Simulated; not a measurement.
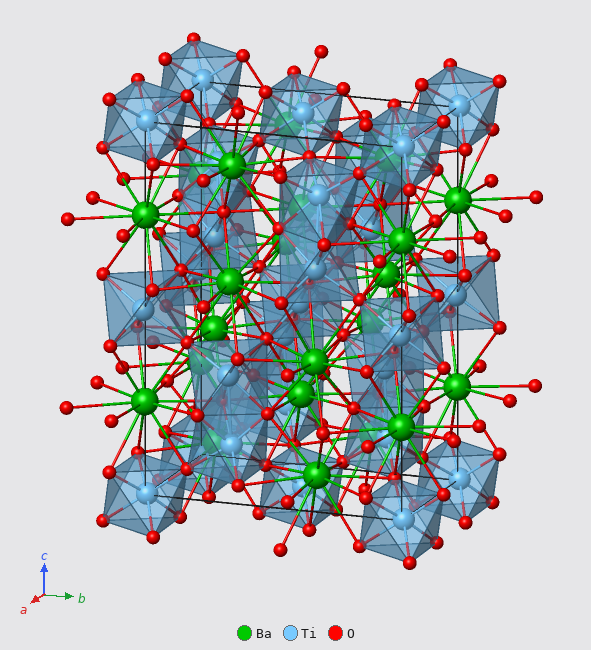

Polyhedral drawing of the structure, looking slightly off an axis. Thin lines show the conventional unit cell, with boundary atoms drawn in all their periodic places. Some atoms of the next cells are drawn as well. Cell: a = 5.829 Å, b = 9.970 Å, c = 14.103 Å, α = 90.00°, β = 90.00°, γ = 90.00°.

Give a description of the structure.

The stoichiometry is BaTiO$_{3}$. Its lattice is base-centred orthorhombic, its space group C222_1 (No. 20). There are 60 atoms in the cell: 12 Ba, 12 Ti, 36 O. Each Ba atom is coordinated by twelve O at about 2.8 to 3.1 Å. The coordination shell of O holds four Ba and two Ti in a distorted octahedral arrangement (about 2.8 to 3.1 Å to Ba, 1.9 to 2.2 Å to Ti). Ti takes two kinds of site: 8c with six O and one Ti (about 1.9 to 2.2 Å to O, 2.7 Å to Ti); 4a with six O in a distorted octahedral arrangement at about 1.9 to 2.2 Å. The bonds build a three-dimensional framework.

The initial geometry was a structure listed in the Materials Project. The final geometry of a relaxation with DFT, PBE, plane waves, PAW is shown.

The PBE relaxation behind this (30 atoms in its input) took 22 s (wall time) on one NVIDIA H100 GPU, with 4 threads of AMD EPYC 7R13 (Zen 3). The host was shared, so the time is rough. The program was a development build.
